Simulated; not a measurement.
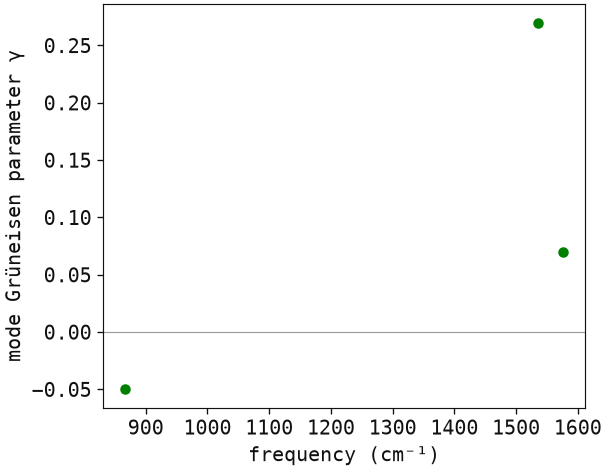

Caption: Mode Grüneisen parameters against frequency for C, space group Fmmm (No. 69).

They run from −0.05 to 0.27.

Calculation: mode Grüneisen parameters, minus d ln(frequency) over d ln(volume), from cells at 0.98 and 1.02 times the rest volume with shape and atoms relaxed, modes matched by rank; plane waves with PAW datasets, Γ-centred k mesh. Level: PBE with D3(BJ), no spin polarisation.

wave cutoff 420 eV; k mesh 18×18×18; occupations Gaussian; smearing width 0.02 eV; phonon method linear response; q mesh 1×1×1.

Starting cell:
```yaml
crystal:
  lattice:
    - [0.00000, 2.13413, 3.39640]
    - [1.23277, 0.00000, 3.39640]
    - [1.23277, 2.13413, 0.00000]
  atoms:
    - { symbol: C, position: [0.16669, 0.83331, 0.16669] }
    - { symbol: C, position: [0.83331, 0.16669, 0.83331] }
```

Note: a crossing between the sampled k points may be missed.

Cost: 6 timed runs behind this needed 14 s to 1.7 min of wall time each (median 21 s), on one thread of AMD EPYC 9R45 (Zen 5) or Arm Neoverse V1. The hosts were shared, and the program was a development build.
